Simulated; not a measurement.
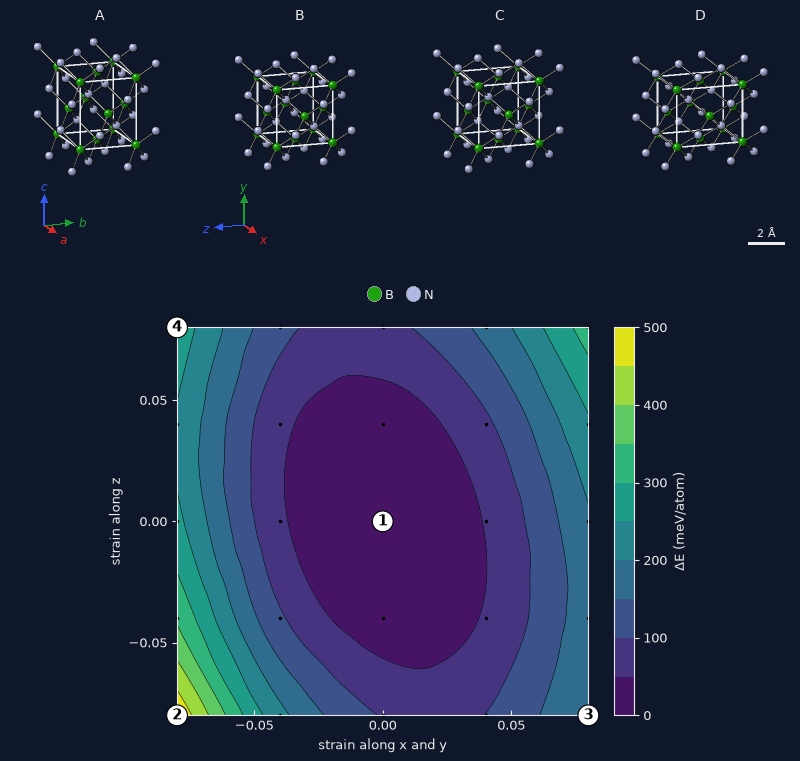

A scan of crystalline BN (F-43m): the cell is strained equally along x and y and separately along z, with the atoms kept at their fractional coordinates. x, y and z are the Cartesian axes of the input. The map is interpolated between the computed points (dots). The frames are shuffled; each belongs to one numbered point. Style: ball-and-stick. Shown: the conventional cell (4 times the calculation's cell), slightly off an axis. Lengths and directions refer to the drawn axes.

Method: DFT PBE, scalar-relativistic, plane waves, PAW. (plane-wave cutoff 420 eV; k-point mesh 12 × 12 × 12; occupations gaussian; smearing width 0.05 eV; no spin polarisation). Energies (free energies at the smearing named) are counted from the cell as listed in its source, which wasn't relaxed.

> Which frame belongs to which numbered point?

Point 1 is frame C, at (0.000, 0.000) and 0 meV/atom; 2 is frame B, at (−0.080, −0.080) and 491 meV/atom; 3 is frame A, at (0.080, −0.080) and 202 meV/atom; 4 is frame D, at (−0.080, 0.080) and 280 meV/atom. In pairs of (strain along x and y; strain along z): the lowest computed point lies at (0.000, 0.000) (0 meV/atom), the highest at (−0.080, −0.080) (491 meV/atom). The valley is tilted: raising the in-plane strain is made harder by raising the strain along z. Over the ranges scanned the energy rises more along the first axis, the in-plane strain. The pressure runs from −55.7 GPa at (0.080, 0.080) to 145.3 GPa at (−0.080, −0.080).

Run times: 25 of the runs behind this (PBE single point; inputs of 2 atoms) took 0.98 to 6 s of wall time each (median 3.9 s), on one thread of Intel Xeon Platinum 8259CL (Skylake/Cascade Lake) or Intel Xeon at 2.5 GHz (Skylake/Cascade Lake). Launch command: `dft run input.yaml --threads 1 --pin off --max-ram 2560MiB --backend cpu --events-out ev --progress --plain --runs-dir out`. The hosts were shared with other jobs. The program was a development build.
